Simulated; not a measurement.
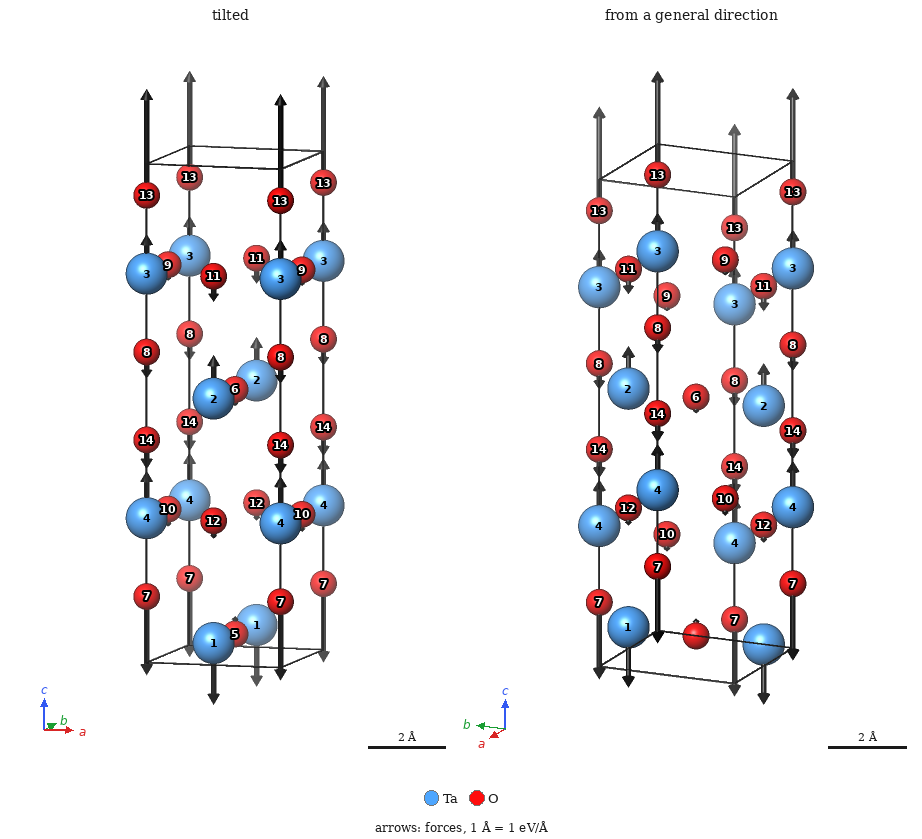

Shown here is a spheres-only view of the crystal, taken slightly off an axis and from a general direction. One simulation cell is framed, with atoms on its boundary repeated. The arrows are the computed forces on the atoms.

System: Ta2O5. Results below were computed with DFT r2SCAN, scalar-relativistic, plane waves, PAW; the settings were wavefunction cutoff 500 eV, a 7×7×2 k-point grid, Gaussian smearing of 0.05 eV, no spin polarisation.

Q: Do the forces show a relaxed structure?

A: No. The atoms still feel forces of up to about 2.5 eV/Å, far above a usual threshold of 0.01 to 0.03 eV/Å.

Q: Identify the atom with the maximum force.

A: O13, about 2.5 eV/Å.

The structure was taken from a structure listed in the Materials Project. The crystal was then opened or pressed together across a cut. The program was used for an electronic-structure calculation on it.

Run time: the r2SCAN single point behind this (14 atoms in its input) took 39 s of wall time on 2 threads of virtual AMD Turin (Zen 5), with a peak memory of 0.95 GiB. The host was shared, and the program was a development build.
